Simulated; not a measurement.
# Run report: In27P26Se (charge +1), field-gradient calculation (part 1 of 3)

System: In27P26Se (defect cell, 54 atoms in the cell, total charge +1).
Method: DFT, PBE, plane waves, PAW, spin-polarised.

The structure derives from an entry of the Crystallography Open Database. Some settings of this run were made unusual or wrong on purpose.

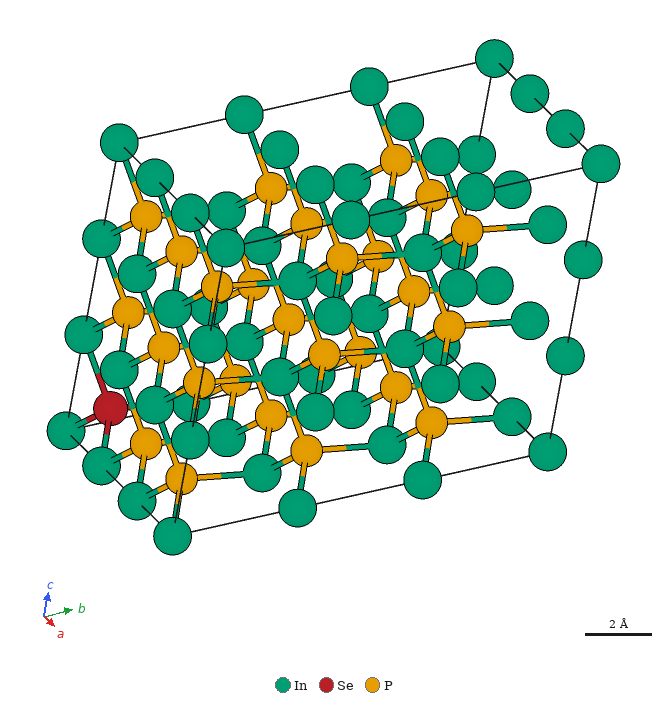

*The structure as given in the input (ball-and-stick view of the cell of the calculation, seen slightly off an axis).*

Near neighbours in the crystal (not all of them lie inside the picture): In has 3 P at 2.54 Å and 1 Se at 2.54 Å; In has 4 P at 2.54 Å; Se has 4 In at 2.54 Å; P has 4 In at 2.54 Å.

## The input
```yaml
crystal:
  lattice:
    - [0.0, 8.7915, 8.7915]
    - [8.7915, 0.0, 8.7915]
    - [8.7915, 8.7915, 0.0]
  atoms:
    - { symbol: In, position: [0.0, 0.0, 0.0] }
    - { symbol: In, position: [0.0, 0.0, 0.3333333333] }
    - { symbol: In, position: [0.0, 0.0, 0.6666666667] }
    - { symbol: In, position: [0.0, 0.3333333333, 0.0] }
    - { symbol: In, position: [0.0, 0.3333333333, 0.3333333333] }
    - { symbol: In, position: [0.0, 0.3333333333, 0.6666666667] }
    - { symbol: In, position: [0.0, 0.6666666667, 0.0] }
    - { symbol: In, position: [0.0, 0.6666666667, 0.3333333333] }
    - { symbol: In, position: [0.0, 0.6666666667, 0.6666666667] }
    - { symbol: In, position: [0.3333333333, 0.0, 0.0] }
    - { symbol: In, position: [0.3333333333, 0.0, 0.3333333333] }
    - { symbol: In, position: [0.3333333333, 0.0, 0.6666666667] }
    - { symbol: In, position: [0.3333333333, 0.3333333333, 0.0] }
    - { symbol: In, position: [0.3333333333, 0.3333333333, 0.3333333333] }
    - { symbol: In, position: [0.3333333333, 0.3333333333, 0.6666666667] }
    - { symbol: In, position: [0.3333333333, 0.6666666667, 0.0] }
    - { symbol: In, position: [0.3333333333, 0.6666666667, 0.3333333333] }
    - { symbol: In, position: [0.3333333333, 0.6666666667, 0.6666666667] }
    - { symbol: In, position: [0.6666666667, 0.0, 0.0] }
    - { symbol: In, position: [0.6666666667, 0.0, 0.3333333333] }
    - { symbol: In, position: [0.6666666667, 0.0, 0.6666666667] }
    - { symbol: In, position: [0.6666666667, 0.3333333333, 0.0] }
    - { symbol: In, position: [0.6666666667, 0.3333333333, 0.3333333333] }
    - { symbol: In, position: [0.6666666667, 0.3333333333, 0.6666666667] }
    - { symbol: In, position: [0.6666666667, 0.6666666667, 0.0] }
    - { symbol: In, position: [0.6666666667, 0.6666666667, 0.3333333333] }
    - { symbol: In, position: [0.6666666667, 0.6666666667, 0.6666666667] }
    - { symbol: Se, position: [0.0833333333, 0.0833333333, 0.0833333333] }
    - { symbol: P, position: [0.0833333333, 0.0833333333, 0.4166666667] }
    - { symbol: P, position: [0.0833333333, 0.0833333333, 0.75] }
    - { symbol: P, position: [0.0833333333, 0.4166666667, 0.0833333333] }
    - { symbol: P, position: [0.0833333333, 0.4166666667, 0.4166666667] }
    - { symbol: P, position: [0.0833333333, 0.4166666667, 0.75] }
    - { symbol: P, position: [0.0833333333, 0.75, 0.0833333333] }
    - { symbol: P, position: [0.0833333333, 0.75, 0.4166666667] }
    - { symbol: P, position: [0.0833333333, 0.75, 0.75] }
    - { symbol: P, position: [0.4166666667, 0.0833333333, 0.0833333333] }
    - { symbol: P, position: [0.4166666667, 0.0833333333, 0.4166666667] }
    - { symbol: P, position: [0.4166666667, 0.0833333333, 0.75] }
    - { symbol: P, position: [0.4166666667, 0.4166666667, 0.0833333333] }
    - { symbol: P, position: [0.4166666667, 0.4166666667, 0.4166666667] }
    - { symbol: P, position: [0.4166666667, 0.4166666667, 0.75] }
    - { symbol: P, position: [0.4166666667, 0.75, 0.0833333333] }
    - { symbol: P, position: [0.4166666667, 0.75, 0.4166666667] }
    - { symbol: P, position: [0.4166666667, 0.75, 0.75] }
    - { symbol: P, position: [0.75, 0.0833333333, 0.0833333333] }
    - { symbol: P, position: [0.75, 0.0833333333, 0.4166666667] }
    - { symbol: P, position: [0.75, 0.0833333333, 0.75] }
    - { symbol: P, position: [0.75, 0.4166666667, 0.0833333333] }
    - { symbol: P, position: [0.75, 0.4166666667, 0.4166666667] }
    - { symbol: P, position: [0.75, 0.4166666667, 0.75] }
    - { symbol: P, position: [0.75, 0.75, 0.0833333333] }
    - { symbol: P, position: [0.75, 0.75, 0.4166666667] }
    - { symbol: P, position: [0.75, 0.75, 0.75] }
total_charge: 1
kpoints:
  mp_grid: { grid: [2, 2, 2] }
scf:
  occupations: { method: fermi_dirac, width: 0.01 }
  max_iter: 50
hamiltonian:
  xc: pbe
  pseudopotentials: { kind: paw }
output:
  forces: true
  stress: true
  populations: true
  efg: { quadrupole_moments_barn: { In: 0.772 }, contact_densities: true }
magnetization:
  spin_polarized: true
  initial_magnetization: 1
```

Hardware: 4 threads of Intel Xeon (Granite Rapids), 64 GiB of memory available, shared host.

Command:
```bash
dft run input.yaml --threads 4 --pin off --max-ram 8192MiB --backend cpu --events-out ev --progress --plain --runs-dir out
```

## What the program printed
```
In: output.efg is read without spin–orbit coupling, which moves field gradients at and beside such atoms by some per cent and up to a factor of two; PAW files take it under magnetization.noncollinear and magnetization.spin_orbit
Engine: dft, x86_64-unknown-linux-gnu
Pseudopotentials: kind: paw
Pseudopotential: In, paw, valence charge 13, recommended cutoff 420 eV (normal), In.paw
Pseudopotential: Se, paw, valence charge 16, recommended cutoff 420 eV (normal), Se.paw
Pseudopotential: P, paw, valence charge 5, recommended cutoff 420 eV (normal), P.paw
Functional definition: PBE
  parameter kappa = 0.804
  parameter beta = 0.06672455060314922
  exchange = pbe_x(kappa = kappa, mu = beta*pi^2/3)
  correlation = pbe_c(beta = beta)
Crystal: 54 atoms, lattice volume = 1358.998 Å³
Basis set: ecut = 420 eV, 26469 PW (Γ), exchange–correlation on 180×180×180 points (8 copies of the dense FFT grid, shifted against one another)
Bands: 303, of which v1, the nominal top of the filled ones, is band 248 counted from 1 (247 counted from 0)
Symmetry: 24 space group operations
Space group: F-43m (ITA 216), of the structure as read, at distance tolerance 1.1e-4 Å
Magnetic group: BNS 216.74 (UNI 1576), of the structure as read, at distance tolerance 1.1e-4 Å
k-points: 3 of 8
Non-local potential: In, projectors of the file, l = 0: 2, l = 1: 2, l = 2: 2, l = 3: 2
Non-local potential: Se, projectors of the file, l = 0: 2, l = 1: 2, l = 2: 3, l = 3: 1
Non-local potential: P, projectors of the file, l = 0: 2, l = 1: 2, l = 2: 2
PAW form: soft (Blöchl's): semilocal exchange-correlation on the pseudo side does not see the compensation charge
PAW one-centre angular grid: In, 590 points (default); XC on 64 Gauss nodes
PAW one-centre angular grid: Se, 590 points (default); XC on 64 Gauss nodes
PAW one-centre angular grid: P, 110 points (default); XC on 64 Gauss nodes
Initial density: superposition of atomic densities (chi_scale 0.1, normalization cell, long waves kept (reshape's long-wave potential 0.25 eV rms))
Starting moments: Σ|m| = 1 μB on 54 of 54 sites
Initial wavefunctions: pseudopotential atomic-orbital guess
Functional: x = pbe(κ = 0.804, μ = 0.2195149727645171), c = pbe(β = 0.06672455060314922)
SCF iter   1: F=—  HF=-176291.589154 eV  |F-HF|=—  |Δ(HF+E_count)|=         —  Δρ=2.14e-2 (↑2.11e-2 ↓2.14e-2)  dr2=5.64e1  dr2_m=9.83e-3  M=1.000 μB ∫|m|=1.007 μB  β_m=1.00  ethr=3.10e-3  ⟨swp⟩=8.0  Hψ=8408  notcnv=0
preconditioner: auto → Resta (q_TF=auto, 2.306 Å⁻¹)  ε∞=3.9  [insulator: Δε(μ)=0.084 eV  Ē_g=12.985 eV  σ=0.010 eV  W_gap=0.75  n_scr=282 (ndim 8)  ℏωp=22.2 eV  f_vac=0.000  D(μ)=20.33/eV (n_scr^D=112)  ε∞_Penn≈3.9]
spin=Collinear: Resta preconditioning applied to the charge; magnetization (m = ρ↑ − ρ↓) channel mixes plain (no charge-response kernel on spin).
SCF iter   2: F=—  HF=-176282.750587 eV  |F-HF|=—  |Δ(HF+E_count)|=         —  Δρ=1.43e-2 (↑1.43e-2 ↓1.43e-2)  dr2=1.92e1  dr2_m=5.92e-3  M=0.000 μB ∫|m|=0.103 μB  β_m=0.30  ethr=3.10e-3  ⟨swp⟩=3.0  Hψ=2576  notcnv=0  defer=280
Mixer restart at iter 2: flushing history
SCF iter   3: F=—  HF=-176279.778299 eV  |F-HF|=—  |Δ(HF+E_count)|=    2.97e0  Δρ=1.02e-2 (↑1.02e-2 ↓1.02e-2)  dr2=8.24e0  dr2_m=3.16e-3  M=0.000 μB ∫|m|=0.074 μB  β_m=0.30  ethr=3.10e-3  ⟨swp⟩=4.3  Hψ=2686  notcnv=0  defer=280
SCF iter   4: F=—  HF=-176278.066013 eV  |F-HF|=—  |Δ(HF+E_count)|=    1.71e0  Δρ=3.64e-3 (↑3.60e-3 ↓3.64e-3)  dr2=6.69e-1  dr2_m=1.67e-3  M=0.000 μB ∫|m|=0.055 μB  β_m=0.30  ethr=1.66e-3  ⟨swp⟩=4.3  Hψ=2598  notcnv=0  defer=286
SCF iter   5: F=—  HF=-176278.064815 eV  |F-HF|=—  |Δ(HF+E_count)|=   1.20e-3  Δρ=9.81e-4 (↑9.81e-4 ↓9.72e-4)  dr2=5.12e-2  dr2_m=8.64e-4  M=0.000 μB ∫|m|=0.042 μB  β_m=0.30  ethr=1.35e-4  ⟨swp⟩=3.0  Hψ=3500  notcnv=0  defer=286
SCF iter   6: F=—  HF=-176278.083786 eV  |F-HF|=—  |Δ(HF+E_count)|=   1.90e-2  Δρ=7.38e-4 (↑7.38e-4 ↓7.38e-4)  dr2=2.35e-2  dr2_m=4.57e-4  M=0.000 μB ∫|m|=0.033 μB  β_m=0.30  ethr=1.03e-5  ⟨swp⟩=3.5  Hψ=3098  notcnv=0  defer=286
SCF iter   7: F=—  HF=-176278.105290 eV  |F-HF|=—  |Δ(HF+E_count)|=   2.15e-2  Δρ=3.13e-4 (↑2.81e-4 ↓3.13e-4)  dr2=3.46e-3  dr2_m=2.40e-4  M=0.000 μB ∫|m|=0.026 μB  β_m=0.30  ethr=4.73e-6  ⟨swp⟩=3.3  Hψ=3114  notcnv=0  defer=286
SCF iter   8: F=—  HF=-176278.108447 eV  |F-HF|=—  |Δ(HF+E_count)|=   3.16e-3  Δρ=1.56e-4 (↑1.41e-4 ↓1.56e-4)  dr2=9.92e-4  dr2_m=1.28e-4  M=0.000 μB ∫|m|=0.020 μB  β_m=0.30  ethr=6.98e-7  ⟨swp⟩=2.5  Hψ=3069  notcnv=0  defer=286
Mixer restart at iter 8: flushing history
spin-set hold released at iteration 8 (site moments contracting): the magnetisation degrees of freedom join the quasi-Newton model from the next iteration; the mixer history was flushed
SCF iter   9: F=—  HF=-176278.108541 eV  |F-HF|=—  |Δ(HF+E_count)|=   9.39e-5  Δρ=1.07e-4 (↑9.48e-5 ↓1.07e-4)  dr2=3.26e-4  dr2_m=6.81e-5  M=0.000 μB ∫|m|=0.015 μB  β_m=0.52  ethr=2.00e-7  ⟨swp⟩=2.3  Hψ=2404  notcnv=0  defer=286
SCF iter  10: F=—  HF=-176278.108901 eV  |F-HF|=—  |Δ(HF+E_count)|=   3.60e-4  Δρ=3.45e-5 (↑3.00e-5 ↓3.45e-5)  dr2=3.38e-5  dr2_m=5.80e-6  M=0.000 μB ∫|m|=0.006 μB  β_m=0.75  ethr=6.58e-8  ⟨swp⟩=2.0  Hψ=2988  notcnv=0  defer=286
SCF iter  11: F=—  HF=-176278.109612 eV  |F-HF|=—  |Δ(HF+E_count)|=   7.11e-4  Δρ=6.70e-6 (↑6.70e-6 ↓6.38e-6)  dr2=5.10e-6  dr2_m=3.82e-8  M=0.000 μB ∫|m|=0.001 μB  β_m=0.77  ethr=6.82e-9  ⟨swp⟩=3.0  Hψ=3282  notcnv=0  defer=286
SCF iter  12: F=—  HF=-176278.109619 eV  |F-HF|=—  |Δ(HF+E_count)|=   6.53e-6  Δρ=3.11e-6 (↑3.11e-6 ↓2.55e-6)  dr2=5.96e-7  dr2_m=3.16e-8  M=0.000 μB ∫|m|=0.000 μB  β_m=0.89  ethr=1.03e-9  ⟨swp⟩=2.7  Hψ=3057  notcnv=0  defer=286
SCF iter  13: F=—  HF=-176278.109620 eV  |F-HF|=—  |Δ(HF+E_count)|=   8.44e-7  Δρ=9.15e-7 (↑6.67e-7 ↓9.15e-7)  dr2=3.62e-8  dr2_m=1.23e-9  M=0.000 μB ∫|m|=0.000 μB  β_m=0.80  ethr=2.02e-11  ⟨swp⟩=15.0  Hψ=11054  notcnv=0
SCF iter  14: F=-176278.109620 eV  HF=-176278.109620 eV  |F-HF|=9.60e-10  |Δ(HF+E_count)|=   1.17e-8  Δρ=2.60e-7 (↑2.49e-7 ↓2.60e-7)  dr2=2.61e-9  dr2_m=3.01e-10  M=0.000 μB ∫|m|=0.000 μB  ethr=7.31e-12  ⟨swp⟩=3.3  Hψ=4817  notcnv=0
SCF 1 converged in 14 iterations: F = -176278.109620 eV  dr2 = 2.61e-9
  greatest PAW one-centre occupation: 1.000 electrons in one spin orbital (limit 2), on the Se atom at site 27 (counted from 0), in its partial waves of l = 2
```

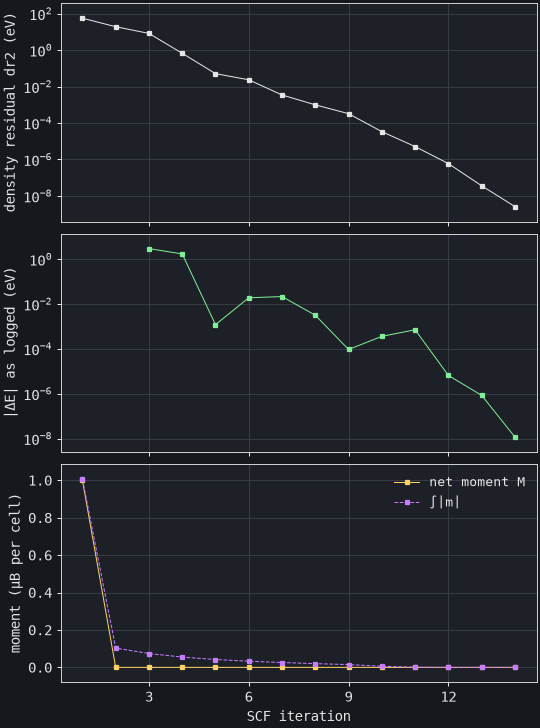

*Convergence of the self-consistent field: density residual dr2, size of the energy change and magnetic moment against the SCF iteration.*

The residual falls at every step. The net moment goes from 1.0 to 0.0 μB per cell, and ∫|m| falls to zero.

```
WARN: the starting moments were not kept: the SCF closed with an absolute magnetisation of 8.2e-5 μB, where they sum to 1 μB in size (54 sites). That is at most 0.1 of that sum. Measured as dr2_m measures the in/out step, that magnetisation stands 4.7e-11 eV from none, at or under the dr2_threshold of 1.0e-7 eV: it is no larger than a step whose dr2_m would equal this threshold. The system may hold no moment; this SCF shows only that its start led to no more than that. To try another start: raise the starting moments (crystal.atoms[].spin, magnetization.per_species, magnetization.initial_magnetization, or on a non-collinear deck that types none of these the spinor_matrix: blocks that start its atoms; where the total moment is fixed, keep their sum and leave initial_magnetization as it is; typed ones take the place of any that the run laid by itself, positive ones on a crystal's lanthanoids without a Hubbard term where scf.initial_density.shell_occupations: [] is typed) or, if the notice of its spin-set hold's release reads "site moments contracting" or "site moments show no strong build", lengthen the hold (scf.mixing.spin_hold: { on: { confirm: 4 } }). Each may lead to a state that holds a moment. A second SCF, from the converged charge density, with the starting moments and any scf.initial_density.shell_occupations laid on it anew, would have followed, and was not run: the deck does not ask for one (magnetization.retry_lost_moments is false, the default). To let it run, set magnetization.retry_lost_moments: true and run the deck again, where that key's refused combinations let it; where memory then withholds it, that run's warning says so.
SCF converged after 14 iterations
Magnetization: 0.0000 μB (248.0000 up, 248.0000 down)
Absolute magnetization: 0.0001 μB (∫|ρ↑−ρ↓|, with the PAW one-centre terms)
Spin contamination: 0.0000 ħ² per cell (⟨S²⟩ above its minimum at these occupations)
```
